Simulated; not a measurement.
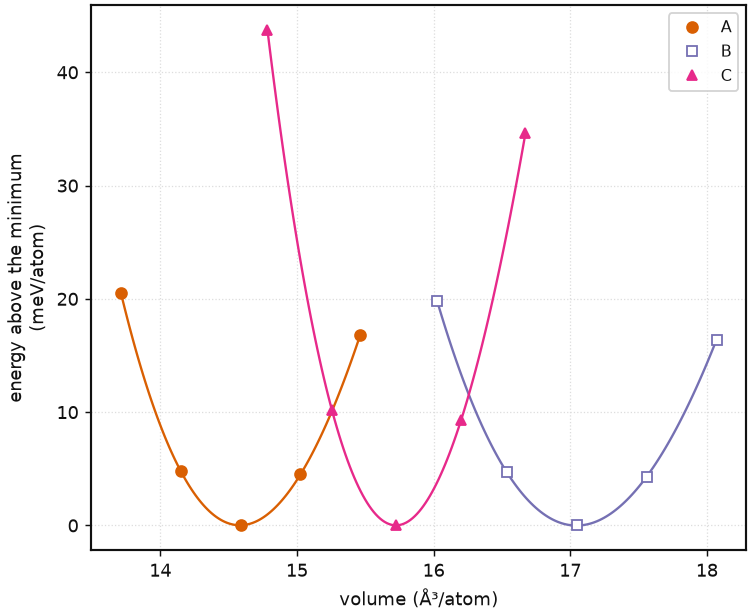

Plotted: energy above the minimum against volume, with one curve for each compound, for ScAl₃, ScPt₃ and TiZn₃ (all in space group Pm-3m (No. 221)). The labels are replaced by letters.

How it was computed, with an electronic-structure code: third-order Birch-Murnaghan fit to density functional energies at scaled volumes of the given relaxed cell, shape and atoms relaxed at each volume; energies count from the fitted minimum; plane waves with PAW datasets, Γ-centred k mesh. Level: r2SCAN, no spin polarisation.

wave cutoff 500 eV; k mesh 10×10×10; occupations Gaussian; smearing width 0.1 eV.

> Which letter stands for which compound?

A: TiZn3; B: ScAl3; C: ScPt3.

Caveats: no spin polarisation, a magnetic state may lie lower (TiZn3).

Timing: 15 of the runs behind this needed 6.2 to 92 s of wall time each (median 16 s), on one thread of Intel Xeon Platinum 8259CL (Skylake/Cascade Lake) or Intel Xeon Platinum 8375C (Ice Lake). Shared hosts; development build.
